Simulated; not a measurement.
# Single-point calculation of ZrO$_{2}$ (part 2 of 3)

The same run, continued: ZrO$_{2}$ (slab, 12 atoms in the cell); DFT r2SCAN, scalar-relativistic, plane waves, PAW, no spin polarisation; cutoff 500 eV, 9×9×1 k-mesh, Gaussian smearing of 0.05 eV. The structure derives from an entry of the Crystallography Open Database. It belongs to a series of runs on one base structure; here: vacuum: 5.

Geometry of the input (Å; fractional positions):
```
3.5988  0.0000  0.0000
-1.7994  3.1166  0.0000
0.0000  0.0000  16.0190
O  0.6667  0.3333  0.1561
O  0.0000  0.0000  0.2478
Zr 0.6667  0.3333  0.2936
O  0.3333  0.6667  0.3395
O  0.6667  0.3333  0.4312
Zr 0.3333  0.6667  0.4771
O  0.0000  0.0000  0.5229
O  0.3333  0.6667  0.6146
Zr 0.0000  0.0000  0.6605
O  0.6667  0.3333  0.7064
O  0.0000  0.0000  0.7981
Zr 0.6667  0.3333  0.8439
```

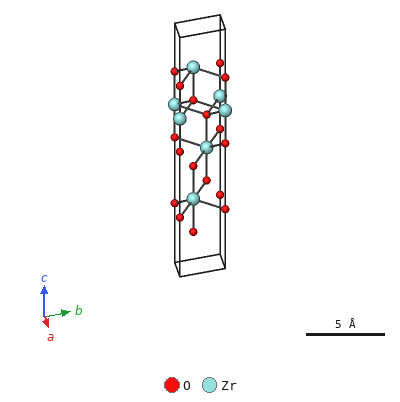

*The structure (ball-and-stick view of the cell of the calculation, seen at an oblique angle).*

**The program's output, continued**
```
SCF iter   1: F=—  HF=-21369.972274 eV  |F-HF|=—  |Δ(HF+E_count)|=         —  Δρ=2.81e-1  dr2=1.66e3  dr2_τ=1.25e1  ethr=1.77e-3  p=1.000 e·Å  D=1.01e0 V/Å  ΔV_dip=-16.13 eV  dr2_dipole=3.85e3  V_vac-E_F(+/−)=-3.03/14.40 eV  ⟨swp⟩=8.6  Hψ=3524  notcnv=0  defer=8
efield: sawtooth ramp at fractional position 0.9800 (placed from the atoms, in the widest stretch of the axis that holds none; the zero of the levels goes with the place), width 0.0400; the density the first Hamiltonian is built on has a dipole p = 1.000 e·Å; the dipole correction subtracts the counter field D = 1.01e0 V/Å, which shifts the + side's vacuum level by -16.13 eV against the − side's; the planar-averaged density in the ramp window peaks in size at 5.9e-2 e/Å³
preconditioner: auto → LDOS  [insulator: Δε(μ)=0.069 eV  Ē_g=11.991 eV  σ=0.050 eV  W_gap=0.67  n_scr=54 (ndim 8)  ℏωp=23.2 eV  f_vac=0.176  D(μ)=5.90/eV (n_scr^D=54)  ε∞_Penn≈4.7  β→1.0]
SCF iter   2: F=—  HF=-21385.881023 eV  |F-HF|=—  |Δ(HF+E_count)|=    1.59e1  Δρ=2.22e-1  dr2=1.52e2  dr2_τ=2.52e1  ethr=1.77e-3  p=-0.984 e·Å  D=-9.91e-1 V/Å  ΔV_dip=15.88 eV  dr2_dipole=3.15e2  V_vac-E_F(+/−)=12.83/-1.31 eV  ⟨swp⟩=9.3  Hψ=3369  notcnv=0  defer=81
preconditioner: auto → Resta (q_TF=auto, 2.458 Å⁻¹)  ε∞=3.5  [insulator: Δε(μ)=1.541 eV  Ē_g=15.067 eV  σ=0.050 eV  W_gap=1.00  n_scr=54 (ndim 8)  ℏωp=23.8 eV  f_vac=0.176  D(μ)=0.00/eV (n_scr^D=0)  ε∞_Penn≈3.5  vacuum switching on, ρ_ref=1.6e-2 e/Å³  β→0.5]
SCF iter   3: F=—  HF=-21446.004621 eV  |F-HF|=—  |Δ(HF+E_count)|=    6.01e1  Δρ=3.97e-1  dr2=4.22e3  dr2_τ=2.61e1  ethr=1.77e-3  p=-1.371 e·Å  D=-1.38e0 V/Å  ΔV_dip=22.12 eV  dr2_dipole=6.97e3  V_vac-E_F(+/−)=15.34/-5.31 eV  ⟨swp⟩=13.9  Hψ=5765  notcnv=0  defer=74  recentre
SCF iter   4: F=—  HF=-21375.721252 eV  |F-HF|=—  |Δ(HF+E_count)|=    7.03e1  Δρ=1.79e-1  dr2=1.28e2  dr2_τ=6.21e0  ethr=1.77e-3  p=-0.701 e·Å  D=-7.06e-1 V/Å  ΔV_dip=11.31 eV  dr2_dipole=2.93e2  V_vac-E_F(+/−)=11.27/1.59 eV  ⟨swp⟩=6.1  Hψ=2490  notcnv=0  defer=80
SCF iter   5: F=—  HF=-21354.021234 eV  |F-HF|=—  |Δ(HF+E_count)|=    2.17e1  Δρ=1.17e-1  dr2=1.02e2  dr2_τ=1.98e0  ethr=1.77e-3  p=0.039 e·Å  D=3.89e-2 V/Å  ΔV_dip=-0.62 eV  dr2_dipole=2.50e2  V_vac-E_F(+/−)=6.52/8.52 eV  ⟨swp⟩=4.8  Hψ=1728  notcnv=0  defer=78
SCF iter   6: F=—  HF=-21342.063513 eV  |F-HF|=—  |Δ(HF+E_count)|=    1.20e1  Δρ=5.91e-2  dr2=9.15e0  dr2_τ=5.68e-1  ethr=1.77e-3  p=0.567 e·Å  D=5.71e-1 V/Å  ΔV_dip=-9.14 eV  dr2_dipole=2.41e0  V_vac-E_F(+/−)=0.55/10.86 eV  ⟨swp⟩=5.8  Hψ=1576  notcnv=0  defer=71
SCF iter   7: F=—  HF=-21344.068161 eV  |F-HF|=—  |Δ(HF+E_count)|=    2.00e0  Δρ=9.00e-2  dr2=8.80e1  dr2_τ=1.18e0  ethr=1.77e-3  p=0.360 e·Å  D=3.62e-1 V/Å  ΔV_dip=-5.80 eV  dr2_dipole=2.27e2  V_vac-E_F(+/−)=3.05/10.12 eV  ⟨swp⟩=4.1  Hψ=1261  notcnv=0  defer=52  recentre
SCF iter   8: F=—  HF=-21342.345617 eV  |F-HF|=—  |Δ(HF+E_count)|=    1.72e0  Δρ=1.12e-1  dr2=1.07e2  dr2_τ=1.47e0  ethr=1.77e-3  p=0.643 e·Å  D=6.47e-1 V/Å  ΔV_dip=-10.37 eV  dr2_dipole=2.74e2  V_vac-E_F(+/−)=-0.64/10.90 eV  ⟨swp⟩=5.9  Hψ=1556  notcnv=0  defer=43
SCF iter   9: F=—  HF=-21340.932562 eV  |F-HF|=—  |Δ(HF+E_count)|=    1.41e0  Δρ=2.61e-2  dr2=2.86e0  dr2_τ=5.43e-2  ethr=1.77e-3  p=0.583 e·Å  D=5.87e-1 V/Å  ΔV_dip=-9.40 eV  dr2_dipole=7.65e0  V_vac-E_F(+/−)=0.05/10.67 eV  ⟨swp⟩=2.4  Hψ=918  notcnv=0  defer=42
SCF iter  10: F=—  HF=-21340.699793 eV  |F-HF|=—  |Δ(HF+E_count)|=   2.33e-1  Δρ=1.67e-2  dr2=7.64e-1  dr2_τ=2.05e-2  ethr=1.77e-3  p=0.516 e·Å  D=5.20e-1 V/Å  ΔV_dip=-8.33 eV  dr2_dipole=7.63e-1  V_vac-E_F(+/−)=0.88/10.48 eV  ⟨swp⟩=2.6  Hψ=932  notcnv=0  defer=43
SCF iter  11: F=—  HF=-21340.595364 eV  |F-HF|=—  |Δ(HF+E_count)|=   1.04e-1  Δρ=1.18e-2  dr2=4.43e-1  dr2_τ=1.22e-2  ethr=7.96e-4  p=0.471 e·Å  D=4.75e-1 V/Å  ΔV_dip=-7.60 eV  dr2_dipole=6.83e-1  V_vac-E_F(+/−)=1.34/10.27 eV  ⟨swp⟩=3.8  Hψ=1058  notcnv=0  defer=42
SCF iter  12: F=—  HF=-21340.788133 eV  |F-HF|=—  |Δ(HF+E_count)|=   1.93e-1  Δρ=5.15e-2  dr2=3.34e1  dr2_τ=3.47e-1  ethr=4.62e-4  p=0.419 e·Å  D=4.22e-1 V/Å  ΔV_dip=-6.76 eV  dr2_dipole=8.90e1  V_vac-E_F(+/−)=1.89/10.02 eV  ⟨swp⟩=3.0  Hψ=958  notcnv=0  defer=42  recentre
SCF iter  13: F=—  HF=-21340.802646 eV  |F-HF|=—  |Δ(HF+E_count)|=   1.45e-2  Δρ=5.04e-2  dr2=2.63e1  dr2_τ=3.40e-1  ethr=4.62e-4  p=0.414 e·Å  D=4.16e-1 V/Å  ΔV_dip=-6.67 eV  dr2_dipole=6.99e1  V_vac-E_F(+/−)=1.83/9.87 eV  ⟨swp⟩=1.9  Hψ=762  notcnv=0  defer=42
SCF iter  14: F=—  HF=-21340.669591 eV  |F-HF|=—  |Δ(HF+E_count)|=   1.33e-1  Δρ=1.05e-2  dr2=5.21e-1  dr2_τ=7.25e-3  ethr=4.62e-4  p=0.500 e·Å  D=5.03e-1 V/Å  ΔV_dip=-8.06 eV  dr2_dipole=8.07e-1  V_vac-E_F(+/−)=0.76/10.09 eV  ⟨swp⟩=3.8  Hψ=994  notcnv=0  defer=44
SCF iter  15: F=—  HF=-21340.619569 eV  |F-HF|=—  |Δ(HF+E_count)|=   5.00e-2  Δρ=1.01e-2  dr2=4.68e-1  dr2_τ=6.36e-3  ethr=4.62e-4  p=0.474 e·Å  D=4.77e-1 V/Å  ΔV_dip=-7.65 eV  dr2_dipole=5.87e-1  V_vac-E_F(+/−)=1.14/10.10 eV  ⟨swp⟩=2.2  Hψ=867  notcnv=0  defer=42
SCF iter  16: F=—  HF=-21340.595287 eV  |F-HF|=—  |Δ(HF+E_count)|=   2.43e-2  Δρ=7.27e-3  dr2=2.92e-1  dr2_τ=3.07e-3  ethr=4.62e-4  p=0.464 e·Å  D=4.68e-1 V/Å  ΔV_dip=-7.49 eV  dr2_dipole=6.42e-1  V_vac-E_F(+/−)=1.28/10.10 eV  ⟨swp⟩=1.4  Hψ=761  notcnv=0  defer=42
SCF iter  17: F=—  HF=-21340.571987 eV  |F-HF|=—  |Δ(HF+E_count)|=   2.33e-2  Δρ=5.74e-3  dr2=2.23e-1  dr2_τ=2.16e-3  ethr=3.04e-4  p=0.446 e·Å  D=4.49e-1 V/Å  ΔV_dip=-7.19 eV  dr2_dipole=5.75e-1  V_vac-E_F(+/−)=1.55/10.10 eV  ⟨swp⟩=3.0  Hψ=906  notcnv=0  defer=42
SCF iter  18: F=—  HF=-21340.571752 eV  |F-HF|=—  |Δ(HF+E_count)|=   2.36e-4  Δρ=5.12e-3  dr2=2.31e-1  dr2_τ=2.34e-3  ethr=2.33e-4  p=0.441 e·Å  D=4.44e-1 V/Å  ΔV_dip=-7.11 eV  dr2_dipole=6.14e-1  V_vac-E_F(+/−)=1.59/10.06 eV  ⟨swp⟩=2.6  Hψ=929  notcnv=0  defer=42
SCF iter  19: F=—  HF=-21340.566924 eV  |F-HF|=—  |Δ(HF+E_count)|=   4.83e-3  Δρ=4.17e-3  dr2=2.12e-1  dr2_τ=1.91e-3  ethr=2.33e-4  p=0.440 e·Å  D=4.43e-1 V/Å  ΔV_dip=-7.09 eV  dr2_dipole=5.74e-1  V_vac-E_F(+/−)=1.65/10.11 eV  ⟨swp⟩=1.1  Hψ=716  notcnv=0  defer=42
SCF iter  20: F=—  HF=-21340.562525 eV  |F-HF|=—  |Δ(HF+E_count)|=   4.40e-3  Δρ=3.76e-3  dr2=1.98e-1  dr2_τ=1.71e-3  ethr=2.21e-4  p=0.437 e·Å  D=4.40e-1 V/Å  ΔV_dip=-7.05 eV  dr2_dipole=5.33e-1  V_vac-E_F(+/−)=1.70/10.12 eV  ⟨swp⟩=1.0  Hψ=678  notcnv=0  defer=42
SCF iter  21: F=—  HF=-21340.557540 eV  |F-HF|=—  |Δ(HF+E_count)|=   4.99e-3  Δρ=2.80e-3  dr2=1.18e-1  dr2_τ=9.38e-4  ethr=2.07e-4  p=0.433 e·Å  D=4.36e-1 V/Å  ΔV_dip=-6.99 eV  dr2_dipole=3.09e-1  V_vac-E_F(+/−)=1.76/10.12 eV  ⟨swp⟩=1.0  Hψ=678  notcnv=0  defer=42
SCF iter  22: F=—  HF=-21340.559665 eV  |F-HF|=—  |Δ(HF+E_count)|=   2.13e-3  Δρ=6.43e-3  dr2=4.43e-1  dr2_τ=5.25e-3  ethr=1.23e-4  p=0.425 e·Å  D=4.28e-1 V/Å  ΔV_dip=-6.86 eV  dr2_dipole=1.26e0  V_vac-E_F(+/−)=1.85/10.08 eV  ⟨swp⟩=1.7  Hψ=734  notcnv=0  defer=43  recentre
SCF iter  23: F=—  HF=-21340.557495 eV  |F-HF|=—  |Δ(HF+E_count)|=   2.17e-3  Δρ=3.22e-3  dr2=1.29e-1  dr2_τ=1.29e-3  ethr=1.23e-4  p=0.433 e·Å  D=4.36e-1 V/Å  ΔV_dip=-6.99 eV  dr2_dipole=3.49e-1  V_vac-E_F(+/−)=1.76/10.11 eV  ⟨swp⟩=1.0  Hψ=703  notcnv=0  defer=42
SCF iter  24: F=—  HF=-21340.556816 eV  |F-HF|=—  |Δ(HF+E_count)|=   6.79e-4  Δρ=2.81e-3  dr2=9.79e-2  dr2_τ=9.78e-4  ethr=1.23e-4  p=0.433 e·Å  D=4.36e-1 V/Å  ΔV_dip=-6.98 eV  dr2_dipole=2.63e-1  V_vac-E_F(+/−)=1.77/10.11 eV  ⟨swp⟩=1.2  Hψ=768  notcnv=0  defer=42
SCF iter  25: F=—  HF=-21340.555396 eV  |F-HF|=—  |Δ(HF+E_count)|=   1.42e-3  Δρ=8.54e-4  dr2=1.55e-3  dr2_τ=6.31e-5  ethr=1.02e-4  p=0.430 e·Å  D=4.33e-1 V/Å  ΔV_dip=-6.93 eV  dr2_dipole=3.48e-3  V_vac-E_F(+/−)=1.80/10.10 eV  ⟨swp⟩=1.2  Hψ=684  notcnv=0  defer=42
SCF iter  26: F=—  HF=-21340.555313 eV  |F-HF|=—  |Δ(HF+E_count)|=   8.23e-5  Δρ=7.13e-4  dr2=3.72e-3  dr2_τ=3.92e-5  ethr=1.62e-6  p=0.430 e·Å  D=4.33e-1 V/Å  ΔV_dip=-6.94 eV  dr2_dipole=7.56e-3  V_vac-E_F(+/−)=1.80/10.10 eV  ⟨swp⟩=1.7  Hψ=851  notcnv=0  defer=42
SCF iter  27: F=—  HF=-21340.557200 eV  |F-HF|=—  |Δ(HF+E_count)|=   1.89e-3  Δρ=4.40e-3  dr2=2.02e-1  dr2_τ=2.52e-3  ethr=1.62e-6  p=0.428 e·Å  D=4.31e-1 V/Å  ΔV_dip=-6.90 eV  dr2_dipole=5.74e-1  V_vac-E_F(+/−)=1.83/10.09 eV  ⟨swp⟩=1.5  Hψ=695  notcnv=0  defer=42  recentre
SCF iter  28: F=—  HF=-21340.555343 eV  |F-HF|=—  |Δ(HF+E_count)|=   1.86e-3  Δρ=8.26e-4  dr2=7.69e-3  dr2_τ=5.70e-5  ethr=1.62e-6  p=0.431 e·Å  D=4.34e-1 V/Å  ΔV_dip=-6.95 eV  dr2_dipole=1.84e-2  V_vac-E_F(+/−)=1.79/10.11 eV  ⟨swp⟩=1.7  Hψ=731  notcnv=0  defer=42
SCF iter  29: F=—  HF=-21340.555332 eV  |F-HF|=—  |Δ(HF+E_count)|=   1.04e-5  Δρ=7.92e-4  dr2=7.51e-3  dr2_τ=5.74e-5  ethr=1.62e-6  p=0.431 e·Å  D=4.34e-1 V/Å  ΔV_dip=-6.96 eV  dr2_dipole=1.87e-2  V_vac-E_F(+/−)=1.79/10.11 eV  ⟨swp⟩=1.1  Hψ=703  notcnv=0  defer=42
SCF iter  30: F=—  HF=-21340.555323 eV  |F-HF|=—  |Δ(HF+E_count)|=   9.54e-6  Δρ=6.02e-4  dr2=2.89e-3  dr2_τ=3.02e-5  ethr=1.62e-6  p=0.431 e·Å  D=4.35e-1 V/Å  ΔV_dip=-6.96 eV  dr2_dipole=6.75e-3  V_vac-E_F(+/−)=1.79/10.11 eV  ⟨swp⟩=1.2  Hψ=692  notcnv=0  defer=42
SCF iter  31: F=—  HF=-21340.555316 eV  |F-HF|=—  |Δ(HF+E_count)|=   6.73e-6  Δρ=3.87e-4  dr2=4.15e-4  dr2_τ=9.21e-6  ethr=1.62e-6  p=0.431 e·Å  D=4.34e-1 V/Å  ΔV_dip=-6.96 eV  dr2_dipole=4.28e-4  V_vac-E_F(+/−)=1.79/10.11 eV  ⟨swp⟩=1.0  Hψ=678  notcnv=0  defer=42
SCF iter  32: F=—  HF=-21340.555317 eV  |F-HF|=—  |Δ(HF+E_count)|=   6.14e-7  Δρ=3.55e-4  dr2=1.80e-4  dr2_τ=7.64e-6  ethr=4.32e-7  p=0.431 e·Å  D=4.34e-1 V/Å  ΔV_dip=-6.96 eV  dr2_dipole=8.83e-6  V_vac-E_F(+/−)=1.79/10.11 eV  ⟨swp⟩=1.3  Hψ=683  notcnv=0  defer=42
SCF iter  33: F=—  HF=-21340.555347 eV  |F-HF|=—  |Δ(HF+E_count)|=   3.05e-5  Δρ=5.43e-4  dr2=3.50e-3  dr2_τ=3.88e-5  ethr=1.87e-7  p=0.432 e·Å  D=4.35e-1 V/Å  ΔV_dip=-6.97 eV  dr2_dipole=8.99e-3  V_vac-E_F(+/−)=1.79/10.12 eV  ⟨swp⟩=2.0  Hψ=978  notcnv=0  defer=42  recentre
SCF iter  34: F=—  HF=-21340.555333 eV  |F-HF|=—  |Δ(HF+E_count)|=   1.47e-5  Δρ=1.58e-4  dr2=2.27e-4  dr2_τ=2.66e-6  ethr=1.87e-7  p=0.432 e·Å  D=4.35e-1 V/Å  ΔV_dip=-6.97 eV  dr2_dipole=4.77e-4  V_vac-E_F(+/−)=1.79/10.12 eV  ⟨swp⟩=1.2  Hψ=694  notcnv=0  defer=42
SCF iter  35: F=—  HF=-21340.555341 eV  |F-HF|=—  |Δ(HF+E_count)|=   8.11e-6  Δρ=7.98e-5  dr2=1.96e-5  dr2_τ=5.56e-7  ethr=1.87e-7  p=0.433 e·Å  D=4.36e-1 V/Å  ΔV_dip=-6.98 eV  dr2_dipole=3.68e-5  V_vac-E_F(+/−)=1.79/10.13 eV  ⟨swp⟩=1.5  Hψ=684  notcnv=0  defer=42
SCF iter  36: F=—  HF=-21340.555440 eV  |F-HF|=—  |Δ(HF+E_count)|=   9.94e-5  Δρ=1.21e-4  dr2=6.98e-5  dr2_τ=2.45e-6  ethr=2.04e-8  p=0.433 e·Å  D=4.36e-1 V/Å  ΔV_dip=-6.98 eV  dr2_dipole=1.58e-4  V_vac-E_F(+/−)=1.79/10.13 eV  ⟨swp⟩=2.0  Hψ=990  notcnv=0  defer=42  recentre
SCF iter  37: F=—  HF=-21340.555439 eV  |F-HF|=—  |Δ(HF+E_count)|=   1.08e-6  Δρ=3.00e-5  dr2=2.12e-6  dr2_τ=8.08e-8  ethr=2.04e-8  p=0.433 e·Å  D=4.36e-1 V/Å  ΔV_dip=-6.99 eV  dr2_dipole=2.88e-6  V_vac-E_F(+/−)=1.79/10.13 eV  ⟨swp⟩=2.0  Hψ=718  notcnv=0  defer=42
SCF iter  38: F=—  HF=-21340.555439 eV  |F-HF|=—  |Δ(HF+E_count)|=   3.23e-7  Δρ=1.97e-5  dr2=3.12e-6  dr2_τ=6.32e-8  ethr=2.20e-9  p=0.433 e·Å  D=4.36e-1 V/Å  ΔV_dip=-6.99 eV  dr2_dipole=8.70e-6  V_vac-E_F(+/−)=1.79/10.13 eV  ⟨swp⟩=2.0  Hψ=982  notcnv=0  defer=42  recentre
SCF iter  39: F=—  HF=-21340.555439 eV  |F-HF|=—  |Δ(HF+E_count)|=   7.27e-9  Δρ=1.04e-5  dr2=9.40e-7  dr2_τ=1.50e-8  ethr=2.20e-9  p=0.433 e·Å  D=4.36e-1 V/Å  ΔV_dip=-6.99 eV  dr2_dipole=2.48e-6  V_vac-E_F(+/−)=1.79/10.13 eV  ⟨swp⟩=1.0  Hψ=678  notcnv=0  defer=42
SCF iter  40: F=-21340.555439 eV  HF=-21340.555439 eV  |F-HF|=1.12e-7  |Δ(HF+E_count)|=   2.81e-8  Δρ=5.32e-6  dr2=6.41e-8  dr2_τ=6.09e-9  ethr=1.04e-10  p=0.433 e·Å  D=4.36e-1 V/Å  ΔV_dip=-6.99 eV  dr2_dipole=9.04e-8  V_vac-E_F(+/−)=1.79/10.13 eV  ⟨swp⟩=21.6  Hψ=4494  notcnv=0
WARN: efield: at this solve's end the planar-averaged density reaches 6.34e-2 e/Å³ inside the ramp window [0.9176, 0.0824] (bound 1e-5 e/Å³); the window's nearer edge stands 1.18 Å from this solve's nearest atom along the axis. Its work functions, free energy, forces, stress, dipole, levels and responses can be off, and this figure does not tell by how much. The cell may have no vacuum along `efield.axis`. A short vacuum, a low `basis.ecutwfc` or `basis.ecutrho_ratio` and negative occupations (`scf.occupations.method`) can put density there. See the manual's quickstart, § The vacuum guard
SCF 1 converged in 40 iterations: F = -21340.555439 eV  dr2 = 6.41e-8
  greatest PAW one-centre occupation: 0.990 electrons in one spin orbital (limit 2), on the Zr atom at site 2 (counted from 0), in its partial waves of l = 1
```

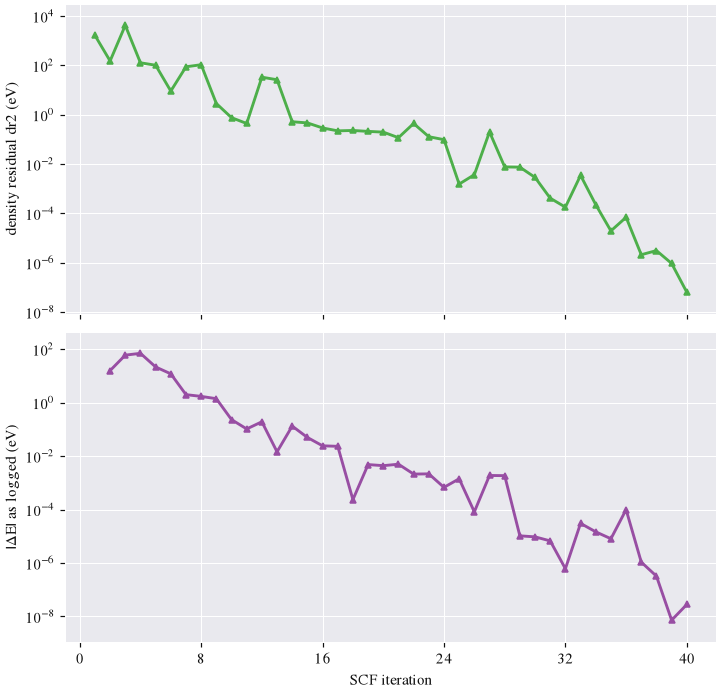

*Convergence of the self-consistent field: density residual dr2 and size of the energy change against the SCF iteration.*

The residual falls unevenly and jumps up by a factor of two or more 8 times on the way down.

Time and hardware: the r2SCAN single point behind this (12 atoms in its input) took 83 s of wall time on one thread of Arm Neoverse V2, with a peak memory of 0.74 GiB. Launch command: `dft run input.yaml --threads 1 --pin off --max-ram 2560MiB --backend cpu --events-out ev --progress --plain --runs-dir out`. The host was shared with other jobs. The program was a development build.
